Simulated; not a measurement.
**A series of single points on SiO$_{2}$**

System: SiO$_{2}$ (P6₄, 9 atoms in the cell).
Method: DFT LDA, scalar-relativistic, plane waves, PAW, no spin polarisation.

The 7 runs differ only in the geometry, by a shift of atoms along one path in a fixed cell. The shift s is measured from run 4: O8 moves along the Cartesian direction (0.79, 0.00, −0.61), and Si1, Si2, Si3, O4, O5, O6 and O7 with it in fixed proportion. The structure derives from a Materials Project entry.

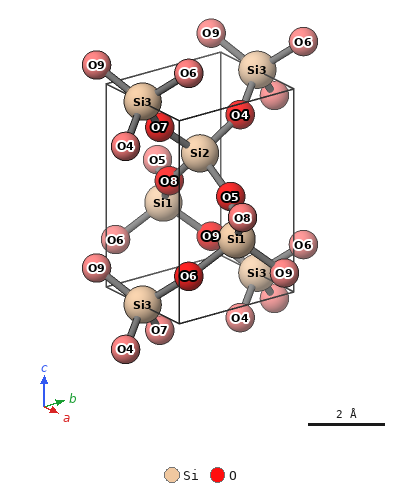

Figure 1. The structure of run 4 (ball-and-stick view of the cell of the calculation, seen slightly off an axis; neighbours outside the cell are drawn fainter; atoms are numbered from 1 in the order of the input).

**Input of run 4**
```yaml
crystal:
  lattice:
    - [5.0386983903, 0.0, 0.0]
    - [-2.5193491952, 4.363640808, 0.0]
    - [0.0, 0.0, 5.5248549937]
  atoms:
    - { symbol: Si, position: [0.0, 0.5, 0.3371079865] }
    - { symbol: Si, position: [0.5, 0.5, 0.6704413199] }
    - { symbol: Si, position: [0.5, 0.0, 0.0037746532] }
    - { symbol: O, position: [0.5843949021, 0.7969147106, 0.8300202783] }
    - { symbol: O, position: [0.7874801915, 0.5843949021, 0.496686945] }
    - { symbol: O, position: [0.7969147106, 0.2125198085, 0.1633536116] }
    - { symbol: O, position: [0.4156050979, 0.2030852894, 0.8300202783] }
    - { symbol: O, position: [0.2125198085, 0.4156050979, 0.496686945] }
    - { symbol: O, position: [0.2030852894, 0.7874801915, 0.1633536116] }
basis:
  ecutwfc: 420
kpoints:
  mp_grid: { grid: [6, 6, 4] }
hamiltonian:
  xc: lda
scf:
  occupations: { method: gaussian, width: 0.05 }
output:
  forces: true
  stress: true
  eigenvalues: true
```

Command:
```bash
dft run input.yaml --threads 2 --pin off --max-ram 5120MiB --backend cpu --events-out ev --progress --plain --runs-dir out
```

Lattice vectors (Å) and fractional positions of run 4:
```
   5.038698    0.000000    0.000000
  -2.519349    4.363641    0.000000
   0.000000    0.000000    5.524855
Si -0.000000  0.500000  0.337108
Si  0.500000  0.500000  0.670441
Si  0.500000  0.000000  0.003775
O   0.584395  0.796915  0.830020
O   0.787480  0.584395  0.496687
O   0.796915  0.212520  0.163354
O   0.415605  0.203085  0.830020
O   0.212520  0.415605  0.496687
O   0.203085  0.787480  0.163354
```

Run 5 differs from it as follows:
```diff
-    - { symbol: Si, position: [0.0, 0.5, 0.3371079865] }
-    - { symbol: Si, position: [0.5, 0.5, 0.6704413199] }
-    - { symbol: Si, position: [0.5, 0.0, 0.0037746532] }
-    - { symbol: O, position: [0.5843949021, 0.7969147106, 0.8300202783] }
-    - { symbol: O, position: [0.7874801915, 0.5843949021, 0.496686945] }
-    - { symbol: O, position: [0.7969147106, 0.2125198085, 0.1633536116] }
-    - { symbol: O, position: [0.4156050979, 0.2030852894, 0.8300202783] }
-    - { symbol: O, position: [0.2125198085, 0.4156050979, 0.496686945] }
-    - { symbol: O, position: [0.2030852894, 0.7874801915, 0.1633536116] }
+    - { symbol: Si, position: [0.0, 0.5, 0.3389953131] }
+    - { symbol: Si, position: [0.5, 0.5, 0.6723286465] }
+    - { symbol: Si, position: [0.5, 0.0, 0.0056619798] }
+    - { symbol: O, position: [0.5843949021, 0.7992733404, 0.8283637508] }
+    - { symbol: O, position: [0.7851215617, 0.5843949021, 0.4950304174] }
+    - { symbol: O, position: [0.7992733404, 0.2148784383, 0.1616970841] }
+    - { symbol: O, position: [0.4156050979, 0.2007266596, 0.8283637508] }
+    - { symbol: O, position: [0.2148784383, 0.4156050979, 0.4950304174] }
+    - { symbol: O, position: [0.2007266596, 0.7851215617, 0.1616970841] }
```

**Results, with one run withheld**

```csv
run,shift s of O8 (Å),"free energy per atom, from the lowest run given (meV)",pressure (GPa),gap on the mesh (eV),force along the path (eV/Å)
1,−0.1500,65.31,−1.37,5.17,10.133
2,−0.0900,15.33,−0.36,5.41,4.927
3,−0.0150,0.00,−0.03,5.49,−1.221
4,0.0000,3.05,−0.09,5.48,−2.446
5,0.0150,?,?,?,?
6,0.0600,35.98,−0.79,5.31,−7.479
7,0.0750,49.54,−1.06,5.24,−8.792
```

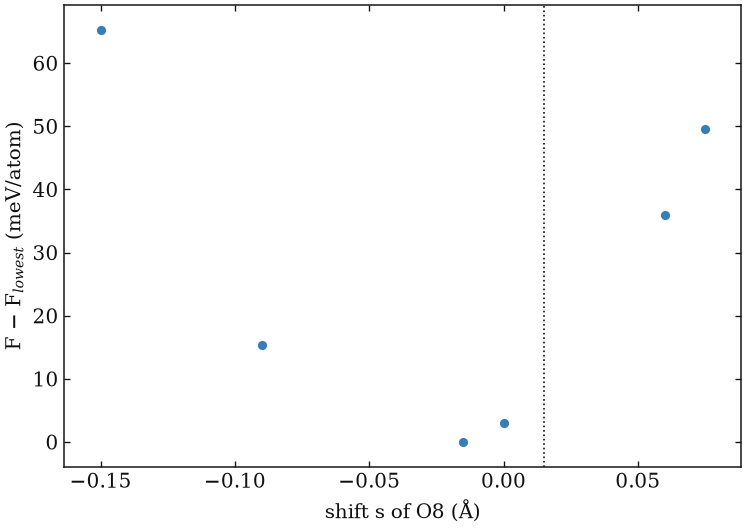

Figure 2. Free energy per atom of the runs given; the dotted line marks run 5.

Estimate the energy of run 5 from the others.

A cubic polynomial in the coordinate, fitted to the 6 runs given, misses them by at most 0.11 meV per atom. With x = s + 0.0200, it reads F = −0.65064 + 93.724 x + 4590.1 x² − 255.53 x³ (meV per atom). At run 5 it gives 8.24 meV per atom, and the run itself gives 8.16. The slope of the fit gives a force −dF/ds of −3.727 eV/Å along the path (summed over the atoms that move), and the printed forces give −3.680 eV/Å. The fit has its minimum at s = −0.0302 Å. The gap on the mesh lies between 5.17 eV (run 1) and 5.49 eV (run 3); run 5 has 5.45 eV. These are gaps of this functional on this mesh, which can miss the band edges; they aren't the measured gap.

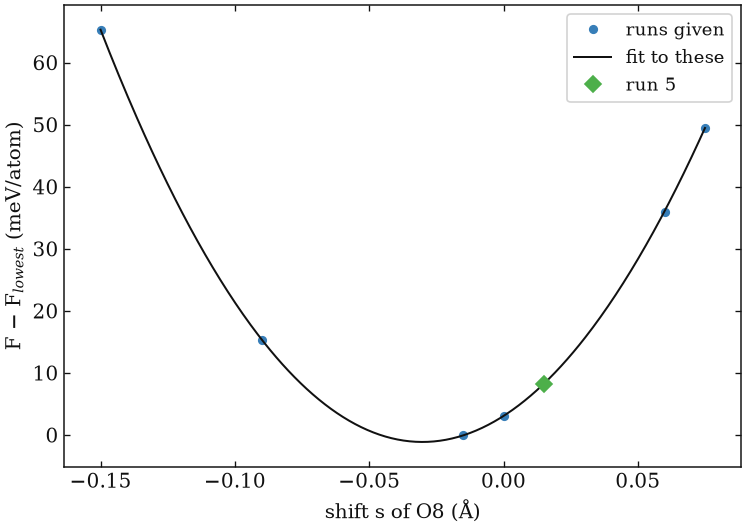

Figure 3. The fit and the withheld run.

**Output, shortened to warnings, some set-up lines, iterations and results (run 5)**
```
Basis set: ecut = 420 eV, 2413 PW (Γ)
Symmetry: 6 space group operations
k-points: 24 of 144 (time reversal used)
Initial density: superposition of atomic densities (neutral atoms: chi_scale 0, normalization atom), corrected by the library's trained network
[...]
SCF iter   1: F=—  HF=-5168.019352 eV  |F-HF|=—  |Δ(HF+E_count)|=         —  Δρ=1.36e-2  dr2=2.02e-1  ethr=1.77e-3  ⟨swp⟩=6.8  Hψ=4359  notcnv=0  defer=13
SCF iter   2: F=—  HF=-5167.961685 eV  |F-HF|=—  |Δ(HF+E_count)|=   5.77e-2  Δρ=3.60e-3  dr2=5.59e-3  ethr=4.22e-4  ⟨swp⟩=2.2  Hψ=1565  notcnv=0  defer=54
SCF iter   3: F=—  HF=-5167.960135 eV  |F-HF|=—  |Δ(HF+E_count)|=   1.55e-3  Δρ=1.65e-3  dr2=1.96e-3  ethr=1.17e-5  ⟨swp⟩=2.4  Hψ=1203  notcnv=0  defer=30
SCF iter   4: F=—  HF=-5167.959519 eV  |F-HF|=—  |Δ(HF+E_count)|=   6.16e-4  Δρ=1.34e-4  dr2=3.22e-5  ethr=4.09e-6  ⟨swp⟩=2.0  Hψ=1277  notcnv=0  defer=30
SCF iter   5: F=—  HF=-5167.959539 eV  |F-HF|=—  |Δ(HF+E_count)|=   1.95e-5  Δρ=2.87e-5  dr2=9.71e-7  ethr=6.71e-8  ⟨swp⟩=2.8  Hψ=1343  notcnv=0  defer=30
SCF iter   6: F=-5167.959539 eV  HF=-5167.959539 eV  |F-HF|=1.41e-8  |Δ(HF+E_count)|=   3.67e-7  Δρ=4.15e-6  dr2=1.43e-8  ethr=2.08e-10  ⟨swp⟩=10.6  Hψ=3741  notcnv=0
SCF 1 converged in 6 iterations: F = -5167.959539 eV  dr2 = 1.43e-8
SCF converged after 6 iterations
Free energy (F): -5167.959539 eV
Harris-Foulkes:  -5167.959539 eV  (|F-HF|=1.41e-8)
Internal energy: -5167.959539 eV  (E = F + TS)
E sigma→0 (E₀):  -5167.959539 eV
Fermi energy:    4.354024 eV
--- Per-component energies (eV) ---
  E_band       = -252.580109
  E_kinetic    = 1202.667834
  E_local      = -3164.162859  (includes V_loc(G=0)·N_el)
  E_nonlocal   = 376.844242
  E_hartree    = 1137.885305
  E_xc         = -602.110227
  E_vxc        = -704.594564  (∫ρ·V_xc dr)
  E_paw        = -2349.689376  (= ΣΔE_a)
  E_vpaw       = -239.120537  (= ΣTr[D̂ρ^β])
  E_aug_tail   = 0.015971  (compensation charges beyond the density's cutoff)
  E_ewald      = -1770.244949
  E_core_change = 0.834521  (= ΣΔE_core)
  E_smearing   = -0.000000  (= −TS)
  E_closure    = -0.000000  (closes the sum)
  Σ components = -5167.959539   (vs F -5167.959539, Δ=0.00e0)
--- Forces (eV/Å), atoms counted from 1 ---
  atom   1  Si    -0.00000000    -0.00000000    -0.52325708
  atom   2  Si    -0.00000000     0.00000000    -0.52325708
  atom   3  Si    -0.00000000     0.00000000    -0.52325708
  atom   4  O      0.16542365    -0.30066095     0.26162578
  atom   5  O      0.34309184    -0.00706939     0.26162578
  atom   6  O     -0.17766819    -0.29359155     0.26162578
  atom   7  O     -0.16542365     0.30066095     0.26162578
  atom   8  O     -0.34309184     0.00706939     0.26162578
  atom   9  O      0.17766819     0.29359155     0.26162578
  max |Σ_I F_I| component: 1.66e-5 eV/Å
--- Stress (GPa, compression-positive) ---
       -0.134112      -0.000000      -0.000000
        0.000000      -0.134112       0.000000
       -0.000000       0.000000      -0.345677
  P = ⅓ Tr σ = -0.2046 GPa (-2.046 kbar)
```

Time and hardware: 7 timed runs behind this (LDA single point; inputs of 9 atoms) took 11 to 14 s of wall time each (median 13 s), on 2 threads of AMD EPYC (Zen 3). The hosts were shared, so the times are rough. The program was a development build.
